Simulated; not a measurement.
# Sn$_{3}$Se: what the fields show

```
Sn Se
1.0
     7.46628    0.00000    0.00000
     0.00000    7.46628    0.00000
     0.00000    0.00000    7.46628
Sn Se
12 4
Cartesian
  3.7331 0.0000 0.0000
  0.0000 3.7331 0.0000
  0.0000 0.0000 3.7331
  3.7331 3.7331 3.7331
  5.5997 1.8666 1.8666
  1.8666 5.5997 1.8666
  1.8666 1.8666 5.5997
  5.5997 5.5997 5.5997
  1.8666 1.8666 1.8666
  5.5997 5.5997 1.8666
  5.5997 1.8666 5.5997
  1.8666 5.5997 5.5997
  0.0000 0.0000 0.0000
  3.7331 3.7331 0.0000
  3.7331 0.0000 3.7331
  0.0000 3.7331 3.7331
```

Space group Fm-3m; a cell that goes back to a database of computed crystals (as listed there, or changed since), not necessarily the ambient phase; computed pressure about −3 GPa in this cell.

Computed with Kohn-Sham DFT of a periodic cell, PBEsol, built-in PAW.

The density is the valence pseudo-density of a PAW calculation; it isn't the true density close to the nuclei.

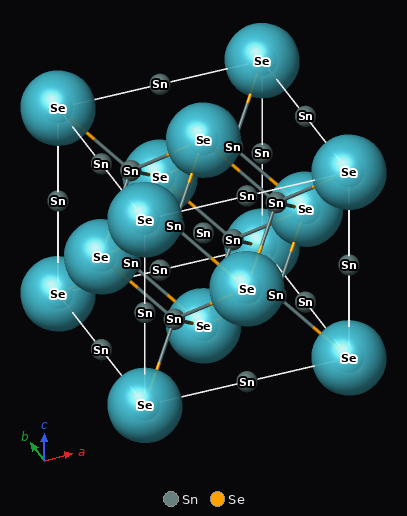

Figure 1. Isosurface of the electron localisation function at 0.6 (cyan), seen at an oblique angle. Core shells and regions of very low density are left out. Sticks mark near contacts.

Identify the bonds, lone pairs and shells in this picture.

Answer. The surface consists of four regions wrapped around Se (the valence shell of each), counted in one cell of 16 atoms. Regions shared between cells count once.


Sn–Se (3.23 Å): the ELF is about 0.25 at the midpoint.

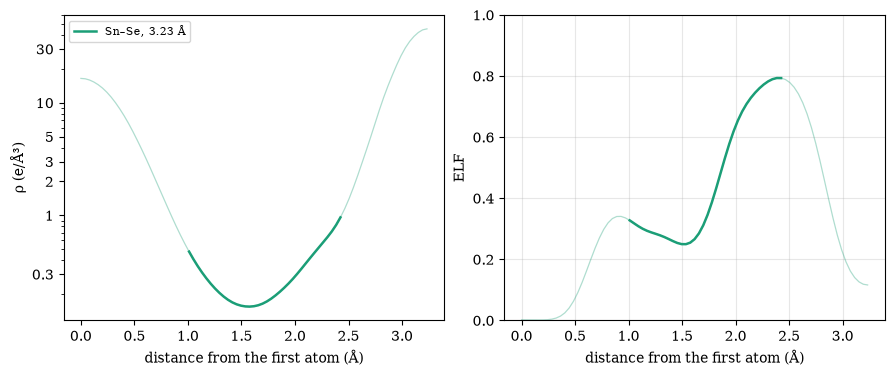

Figure 2. Valence electron density and ELF along straight lines between neighbouring atoms. Thin, pale parts lie inside the atomic spheres.

What can be read from the curves?

Answer. Sn–Se (3.23 Å): the density is about 0.16 e/Å³ at the midpoint; the ELF is about 0.25 at the midpoint.

Metal or insulator at this level of theory?

Answer. It is metallic or semimetallic at this level of theory: no gap opens.

Cost: a run of the PBEsol single point behind this (4 atoms in its input) took 3 s on one thread of Intel Xeon at 2.3 GHz, with a peak memory of 0.42 GiB. Launch command: `dft run input.yaml --threads 1 --pin off --max-ram 3584MiB --backend cpu --events-out ev --progress --plain --runs-dir out`. The host was shared, and the program was a development build.
